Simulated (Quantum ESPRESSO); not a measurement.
## Run report: AlGaN$_{2}$, single-point calculation (part 2 of 2)

The same run, continued: AlGaN$_{2}$ (P3m1, 4 atoms in the cell); Kohn-Sham DFT of a periodic cell, LDA, GBRV 1.5 LDA, no spin polarisation (Quantum ESPRESSO 7.5); cutoff 761.92 eV, 10×10×5 k-mesh, fermi-dirac of 0.05 eV. The structure derives from a Materials Project entry. The volume is scaled by 0.94.

Geometry of the input (Å; fractional positions):
```
3.0811  0.0000  0.0000
-1.5405  2.6683  0.0000
0.0000  0.0000  4.9928
Ga 0.6667  0.3333  0.4972
Al 0.0000  0.0000  0.9993
N  0.0000  0.0000  0.6282
N  0.6667  0.3333  0.1118
```

### The program's output, continued
```
          k = 0.0000 0.3464 0.2468 (  1967 PWs)   bands (ev):

   -82.3421 -82.3411 -82.3404  -5.2802  -4.5068  -3.4174  -3.3913  -3.2079
    -3.1544  -2.5434   4.3981   5.0096   6.9343   7.9613   8.3134   8.4956
    14.9176  15.9228  17.7581  19.4251  19.9443  21.5345  21.9507  22.8924

          k = 0.0000 0.4619 0.0000 (  1962 PWs)   bands (ev):

   -82.3426 -82.3413 -82.3404  -5.1893  -4.3987  -3.4214  -3.3838  -3.1746
    -2.8318  -1.7327   3.6501   4.8925   5.3659   7.1671   7.9263   8.8528
    15.1548  15.8216  16.8247  19.5837  20.5705  20.9020  22.3872  24.5542

          k = 0.0000 0.4619 0.1234 (  1959 PWs)   bands (ev):

   -82.3426 -82.3413 -82.3404  -5.1690  -4.3476  -3.4181  -3.3848  -3.1747
    -2.8154  -1.8857   3.4423   4.6394   5.8720   7.3075   8.3024   8.6544
    14.5090  15.8403  17.2833  19.5450  20.4788  21.0079  22.0430  24.1498

          k = 0.0000 0.4619 0.2468 (  1970 PWs)   bands (ev):

   -82.3426 -82.3413 -82.3404  -5.1263  -4.2608  -3.4265  -3.3862  -3.1752
    -2.8143  -2.0925   3.3198   4.0721   7.1036   7.6686   8.2075   8.3290
    14.2907  15.4142  17.6885  19.1756  20.3061  21.4786  22.0383  23.2355

          k = 0.0000-0.5774 0.0000 (  1958 PWs)   bands (ev):

   -82.3428 -82.3413 -82.3404  -5.1116  -4.3127  -3.4325  -3.3761  -3.1570
    -2.5527  -1.7671   3.2452   4.8096   5.5576   7.0446   7.4101   8.7713
    14.9266  15.6590  16.7879  19.7704  20.4157  20.8820  22.7630  24.9125

          k = 0.0000-0.5774 0.1234 (  1960 PWs)   bands (ev):

   -82.3428 -82.3413 -82.3404  -5.0983  -4.2640  -3.4375  -3.3771  -3.1572
    -2.5875  -1.7809   2.9737   4.3453   6.2023   7.1811   7.8860   8.5758
    14.4685  15.4065  17.5978  19.2156  20.7490  20.8491  21.9414  24.5058

          k = 0.0000-0.5774 0.2468 (  1968 PWs)   bands (ev):

   -82.3428 -82.3413 -82.3404  -5.0784  -4.1727  -3.4450  -3.3787  -3.1575
    -2.6603  -1.8035   2.7397   3.7373   7.3176   7.5480   8.1167   8.2385
    14.1894  15.0940  17.6735  19.0535  20.2110  21.5825  21.9548  23.4232

          k = 0.1000 0.1732 0.0000 (  1943 PWs)   bands (ev):

   -82.3413 -82.3409 -82.3405  -5.9889  -4.7388  -3.5122  -3.4786  -3.2733
    -3.2238  -2.1747   3.1182   7.0236   7.5973   8.3818   9.2766   9.4000
    14.4859  16.8744  18.3934  19.0870  20.7735  21.4255  21.8778  22.7383

          k = 0.1000 0.1732 0.1234 (  1947 PWs)   bands (ev):

   -82.3413 -82.3409 -82.3405  -5.8687  -4.7787  -3.5120  -3.4761  -3.2786
    -3.2244  -2.4844   3.6974   7.1616   7.4604   8.1939   9.1072   9.2552
    14.7918  16.9485  18.0329  19.1220  20.4038  21.2874  21.7879  22.5204

          k = 0.1000 0.1732 0.2468 (  1946 PWs)   bands (ev):

   -82.3413 -82.3409 -82.3405  -5.6047  -4.9014  -3.5114  -3.4652  -3.3022
    -3.2254  -2.9293   4.9072   6.5744   7.6835   8.2410   8.5697   8.9636
    15.5368  16.6711  17.7921  18.8570  20.0795  21.3136  21.5545  22.0588

          k = 0.1000 0.2887 0.0000 (  1956 PWs)   bands (ev):

   -82.3418 -82.3411 -82.3404  -5.6083  -4.6223  -3.4571  -3.3863  -3.2828
    -3.1959  -1.9497   3.7002   5.7036   6.5279   7.6761   8.8615   9.0095
    15.4450  16.9436  17.6893  18.5667  20.3660  21.2922  21.7417  23.3671

          k = 0.1000 0.2887 0.1234 (  1954 PWs)   bands (ev):

   -82.3418 -82.3411 -82.3404  -5.5235  -4.6176  -3.4561  -3.3686  -3.2953
    -3.1953  -2.2300   4.0582   5.8891   6.4357   7.6168   8.7390   8.9656
    15.3660  16.8912  17.5131  18.8142  20.3444  21.1312  21.7660  23.0946

          k = 0.1000 0.2887 0.2468 (  1960 PWs)   bands (ev):

   -82.3418 -82.3411 -82.3404  -5.3580  -4.6188  -3.4592  -3.3513  -3.3003
    -3.1898  -2.6653   4.7031   5.5765   7.1013   7.7812   8.3371   8.4408
    15.5499  16.3257  17.9134  19.0472  19.7002  21.3119  21.8781  22.6956

          k = 0.1000 0.4041 0.0000 (  1960 PWs)   bands (ev):

   -82.3423 -82.3413 -82.3404  -5.2646  -4.4619  -3.4195  -3.3793  -3.2200
    -2.9778  -1.7367   4.1222   4.7348   5.6472   6.9950   8.2769   8.6054
    15.8118  16.0927  17.1398  19.0393  20.5053  21.1063  21.8520  24.0294

          k = 0.1000 0.4041 0.1234 (  1972 PWs)   bands (ev):

   -82.3423 -82.3413 -82.3404  -5.2303  -4.4171  -3.4186  -3.3749  -3.2209
    -2.9628  -1.9395   3.9101   4.9160   5.8774   7.0656   8.3512   8.5815
    15.1259  16.4356  17.2100  19.5567  20.1211  20.7473  22.0521  23.6751

          k = 0.1000 0.4041 0.2468 (  1963 PWs)   bands (ev):

   -82.3423 -82.3413 -82.3404  -5.1653  -4.3381  -3.4251  -3.3777  -3.2185
    -2.9363  -2.2515   3.8827   4.5074   6.9264   7.4415   7.9150   8.4480
    14.9383  15.9202  17.8919  19.4175  19.8186  20.8150  22.2774  23.1465

          k = 0.1000 0.5196 0.0000 (  1962 PWs)   bands (ev):

   -82.3427 -82.3414 -82.3404  -5.1092  -4.3174  -3.4208  -3.3818  -3.1815
    -2.6123  -1.6889   3.4514   4.9256   5.5191   6.6304   7.5474   8.4046
    15.2571  15.9743  17.0723  19.3559  20.4722  20.9835  22.6217  24.3505

          k = 0.1000 0.5196 0.1234 (  1964 PWs)   bands (ev):

   -82.3427 -82.3414 -82.3404  -5.0981  -4.2661  -3.4223  -3.3828  -3.1818
    -2.6234  -1.7500   3.2177   4.4623   6.0627   6.8644   7.9605   8.2314
    14.7607  16.0574  17.4776  19.2745  20.0781  20.9943  22.3565  24.1910

          k = 0.1000 0.5196 0.2468 (  1970 PWs)   bands (ev):

   -82.3427 -82.3414 -82.3404  -5.0764  -4.1751  -3.4294  -3.3854  -3.1818
    -2.6749  -1.8169   2.9918   3.9025   6.8106   7.3781   7.8192   8.4172
    14.5591  15.6235  17.8148  19.2106  19.7790  20.8258  22.5843  23.4379

          k = 0.2000 0.3464 0.0000 (  1963 PWs)   bands (ev):

   -82.3422 -82.3414 -82.3404  -5.2964  -4.4844  -3.4353  -3.3446  -3.2744
    -3.0114  -1.7369   4.2739   5.1761   5.3373   6.9759   8.1913   8.4804
    16.0941  16.5874  17.7573  18.3820  20.1503  21.1134  21.6495  24.0839

          k = 0.2000 0.3464 0.1234 (  1966 PWs)   bands (ev):

   -82.3422 -82.3414 -82.3404  -5.2504  -4.4495  -3.4385  -3.3452  -3.2729
    -3.0022  -1.9390   4.0960   5.2129   5.9562   6.7861   7.9731   8.6724
    16.0384  16.2705  17.9123  18.6798  19.9797  20.9511  21.6645  23.8736

          k = 0.2000 0.3464 0.2468 (  1959 PWs)   bands (ev):

   -82.3422 -82.3414 -82.3404  -5.1768  -4.3730  -3.4447  -3.3456  -3.2683
    -2.9763  -2.2865   4.1473   4.8722   6.8366   7.1589   7.5990   8.4737
    15.7430  16.1100  18.3247  18.9513  19.4103  21.0066  21.9518  22.9672

          k = 0.2000 0.4619 0.0000 (  1966 PWs)   bands (ev):

   -82.3424 -82.3416 -82.3404  -5.1052  -4.3250  -3.4271  -3.3498  -3.2398
    -2.6842  -1.5857   4.0137   4.8430   5.4988   6.1491   7.6543   7.8266
    15.2546  17.1196  17.7343  18.7134  20.4140  21.2494  21.9216  24.0748

          k = 0.2000 0.4619 0.1234 (  1970 PWs)   bands (ev):

   -82.3424 -82.3416 -82.3404  -5.0924  -4.2737  -3.4295  -3.3499  -3.2404
    -2.6869  -1.6775   3.7407   4.5752   5.8764   6.4320   7.4292   8.2109
    15.4103  16.7012  17.7466  18.9971  20.0122  20.7669  22.2209  24.1603

          k = 0.2000 0.4619 0.2468 (  1967 PWs)   bands (ev):

   -82.3424 -82.3416 -82.3404  -5.0698  -4.1806  -3.4351  -3.3543  -3.2385
    -2.7079  -1.8154   3.4690   4.2829   6.1004   6.6773   7.7443   8.4865
    15.4817  16.2392  17.9685  18.8253  19.6442  20.7135  22.4396  23.5061

          k = 0.2000 0.5774 0.0000 (  1975 PWs)   bands (ev):

   -82.3425 -82.3417 -82.3404  -5.0518  -4.2536  -3.4248  -3.3588  -3.2186
    -2.4807  -1.5586   3.6423   4.8830   5.6626   6.0580   7.2352   7.5622
    14.9002  17.1522  17.8239  18.9462  20.4835  21.1252  22.7600  23.8541

          k = 0.2000 0.5774 0.1234 (  1961 PWs)   bands (ev):

   -82.3425 -82.3417 -82.3404  -5.0455  -4.2035  -3.4277  -3.3616  -3.2188
    -2.5171  -1.5572   3.3856   4.5582   5.4825   6.8363   7.1863   7.8534
    15.1083  17.0729  17.7484  18.4931  20.1349  21.1000  22.6893  24.1164

          k = 0.2000 0.5774 0.2468 (  1963 PWs)   bands (ev):

   -82.3425 -82.3417 -82.3404  -5.0359  -4.1130  -3.4323  -3.3662  -3.2191
    -2.5874  -1.5548   3.0775   4.1086   5.7931   6.4709   7.9577   8.4172
    15.3652  16.3810  17.7682  18.4505  19.7223  20.8339  22.7995  23.8161

          k = 0.3000 0.5196 0.0000 (  1977 PWs)   bands (ev):

   -82.3424 -82.3420 -82.3403  -5.0310  -4.2304  -3.4333  -3.3242  -3.2535
    -2.4539  -1.4720   4.0601   4.4534   5.5636   6.2273   7.0094   7.1577
    14.6497  18.0009  18.2845  18.6555  20.5018  21.2697  22.6055  23.6820

          k = 0.3000 0.5196 0.1234 (  1962 PWs)   bands (ev):

   -82.3424 -82.3420 -82.3403  -5.0270  -4.1803  -3.4361  -3.3273  -3.2536
    -2.4900  -1.4658   3.7494   4.4189   5.1449   6.6425   7.0312   7.7243
    15.1706  17.5294  17.9683  18.3595  20.1345  21.2424  22.6733  24.3085

          k = 0.3000 0.5196 0.2468 (  1957 PWs)   bands (ev):

   -82.3424 -82.3420 -82.3403  -5.0208  -4.0910  -3.4408  -3.3323  -3.2535
    -2.5584  -1.4551   3.3032   4.3937   5.1602   5.9030   8.0681   8.4001
    16.0664  16.6958  17.3769  17.9322  19.9066  21.2931  22.6926  24.3772

          k = 0.0000-0.1155 0.1234 (  1935 PWs)   bands (ev):

   -82.3410 -82.3408 -82.3405  -6.0867  -4.8722  -3.5416  -3.5342  -3.2467
    -3.2252  -2.6307   3.4599   7.9457   8.4120   8.4356   9.2778   9.5383
    14.1944  16.2018  18.9764  19.6942  20.7559  20.7708  21.9472  22.0132

          k = 0.0000-0.1155 0.2468 (  1943 PWs)   bands (ev):

   -82.3410 -82.3408 -82.3405  -5.7758  -5.0697  -3.5393  -3.5345  -3.2674
    -3.2261  -3.0668   4.8724   6.9433   8.2803   8.5732   8.9795   9.3565
    15.1572  16.1819  18.5930  18.9762  20.5244  20.7648  21.4529  21.5323

          k = 0.0000-0.2309 0.1234 (  1947 PWs)   bands (ev):

   -82.3415 -82.3410 -82.3405  -5.7679  -4.7418  -3.4781  -3.4763  -3.2771
    -3.2236  -2.4098   3.7832   6.6680   7.3058   8.0348   8.9747   9.2535
    14.8661  16.8335  18.2220  18.9495  20.3832  21.2696  21.9928  22.5159

          k = 0.0000-0.2309 0.2468 (  1958 PWs)   bands (ev):

   -82.3415 -82.3410 -82.3405  -5.5285  -4.8299  -3.4767  -3.4658  -3.2922
    -3.2246  -2.8609   4.8464   6.3546   7.4293   8.2742   8.2745   8.9663
    15.4530  16.4708  17.9874  18.8546  20.0922  21.3517  21.6130  22.3227

          k = 0.0000-0.3464 0.1234 (  1956 PWs)   bands (ev):

   -82.3421 -82.3411 -82.3404  -5.3903  -4.5629  -3.4214  -3.4162  -3.2074
    -3.1725  -2.0974   3.9269   5.5966   6.0229   7.6113   8.6400   8.9237
    15.0973  16.1076  18.1177  18.7392  20.5870  21.1887  21.7075  23.5460

          k = 0.0000-0.3464 0.2468 (  1967 PWs)   bands (ev):

   -82.3421 -82.3411 -82.3404  -5.2688  -4.5219  -3.4206  -3.4172  -3.2081
    -3.1453  -2.5124   4.2390   5.2048   7.0110   7.9233   8.1429   8.5392
    15.1508  15.6684  18.1415  19.0515  20.1035  21.4910  21.7806  23.0974

          k = 0.0000-0.4619 0.1234 (  1959 PWs)   bands (ev):

   -82.3426 -82.3413 -82.3404  -5.1564  -4.3602  -3.4334  -3.3846  -3.1749
    -2.8409  -1.8264   3.3047   4.8117   5.9002   7.2937   8.1566   8.6734
    14.8573  15.4077  17.9089  18.8432  20.8800  20.9360  21.7936  24.3102

          k = 0.0000-0.4619 0.2468 (  1970 PWs)   bands (ev):

   -82.3426 -82.3413 -82.3404  -5.1183  -4.2679  -3.4386  -3.3860  -3.1753
    -2.8364  -2.0480   3.2203   4.1736   7.2019   7.6465   8.1666   8.2327
    14.6075  15.1082  17.8716  19.1167  20.1710  21.5402  21.9102  23.4154

          k =-0.1000-0.2887 0.1234 (  1954 PWs)   bands (ev):

   -82.3418 -82.3411 -82.3404  -5.5174  -4.6266  -3.4611  -3.3921  -3.2753
    -3.1938  -2.2145   4.0032   6.0562   6.3715   7.5998   8.6610   8.9781
    15.3444  16.9259  17.7891  18.7073  20.0417  21.4566  21.7199  23.0679

          k =-0.1000-0.2887 0.2468 (  1960 PWs)   bands (ev):

   -82.3418 -82.3411 -82.3404  -5.3524  -4.6268  -3.4635  -3.3796  -3.2761
    -3.1877  -2.6540   4.6276   5.6886   7.1336   7.7660   8.1649   8.5378
    15.5841  16.3031  18.1110  18.8371  19.7266  21.3554  22.0215  22.4997

          k =-0.1000-0.4041 0.1234 (  1972 PWs)   bands (ev):

   -82.3423 -82.3413 -82.3404  -5.2187  -4.4303  -3.4280  -3.3847  -3.2177
    -2.9726  -1.8982   3.7431   5.2036   5.8186   7.0385   8.2272   8.6091
    15.3255  16.1493  17.9269  18.5241  20.3865  21.2652  21.7530  23.6367

          k =-0.1000-0.4041 0.2468 (  1963 PWs)   bands (ev):

   -82.3423 -82.3413 -82.3404  -5.1575  -4.3465  -3.4332  -3.3849  -3.2162
    -2.9476  -2.2188   3.7604   4.6486   6.9591   7.5273   7.7505   8.4313
    15.2012  15.6756  18.1349  19.1291  19.6619  21.2015  22.2122  23.0058

          k =-0.1000-0.5196 0.1234 (  1964 PWs)   bands (ev):

   -82.3427 -82.3414 -82.3404  -5.0928  -4.2706  -3.4280  -3.3836  -3.1813
    -2.6423  -1.7155   3.1500   4.5405   6.0915   6.8543   7.8558   8.2722
    14.8861  15.9093  17.8440  18.6851  20.2449  21.2022  22.2619  24.1338

          k =-0.1000-0.5196 0.2468 (  1970 PWs)   bands (ev):

   -82.3427 -82.3414 -82.3404  -5.0731  -4.1772  -3.4340  -3.3859  -3.1814
    -2.6872  -1.7942   2.9459   3.9489   6.8153   7.4347   7.7619   8.3849
    14.7047  15.4859  17.9199  19.2416  19.4719  21.0861  22.5175  23.4241

          k =-0.2000-0.4619 0.1234 (  1970 PWs)   bands (ev):

   -82.3424 -82.3416 -82.3404  -5.0890  -4.2766  -3.4312  -3.3544  -3.2382
    -2.6956  -1.6591   3.6558   4.7005   5.8391   6.4523   7.3847   8.2127
    15.4219  16.9260  17.6903  18.5391  20.1225  21.1870  22.0054  24.2640

          k =-0.2000-0.4619 0.2468 (  1967 PWs)   bands (ev):

   -82.3424 -82.3416 -82.3404  -5.0678  -4.1821  -3.4366  -3.3577  -3.2369
    -2.7142  -1.8027   3.4235   4.3418   6.0732   6.7036   7.7328   8.4708
    15.5710  16.2077  17.9646  18.7354  19.4971  21.0726  22.2805  23.4917

     the Fermi energy is    11.8806 ev

!    total energy              =    -462.23513065 Ry
     estimated scf accuracy    <          1.5E-10 Ry
     smearing contrib. (-TS)   =      -0.00000000 Ry
     internal energy E=F+TS    =    -462.23513065 Ry

     The total energy is F=E-TS. E is the sum of the following terms:
     one-electron contribution =    -406.38600441 Ry
     hartree contribution      =     220.87216357 Ry
     xc contribution           =     -63.17871668 Ry
     ewald contribution        =    -213.54257313 Ry

     convergence has been achieved in  11 iterations

     Computing stress (Cartesian axis) and pressure

          total   stress  (Ry/bohr**3)                   (kbar)     P=       91.63
   0.00062355  -0.00000000   0.00000000           91.73       -0.00        0.00
  -0.00000000   0.00062355   0.00000000           -0.00       91.73        0.00
   0.00000000   0.00000000   0.00062151            0.00        0.00       91.43

=------------------------------------------------------------------------------=
   JOB DONE.
=------------------------------------------------------------------------------=
```

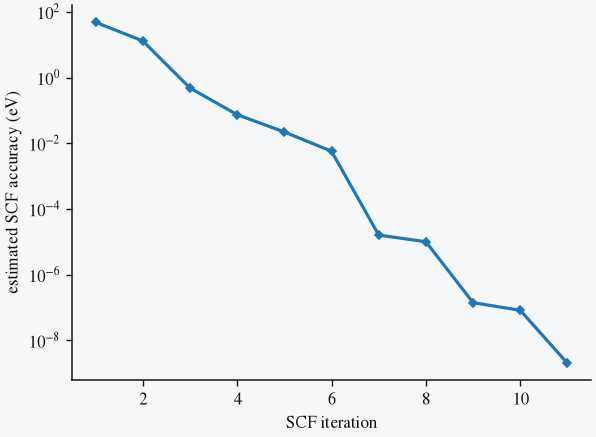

**Figure 1.** Convergence of the self-consistent field: estimated SCF accuracy against the iteration. The field takes 11 iterations in all.

### Summary

| quantity | value |
| --- | --- |
| outcome | converged |
| space group (tolerance 0.01 Å) | P3m1 (156) |
| electrons treated | 32 |
| free energy | −6289.0293 eV |
| Fermi energy | 11.881 eV |
| gap on the k-point mesh | 3.34 eV |
| pressure | 9.16 GPa |
| wall time | 16 s (CPU time 31 s) |
| peak memory | 0.34 GiB |

### Remarks

The cell is under a pressure of 9.2 GPa at this level, so it is not at its equilibrium volume.

Hardware used: 2 MPI ranks of Intel Xeon 6975P-C (Granite Rapids). The host was shared with other jobs.
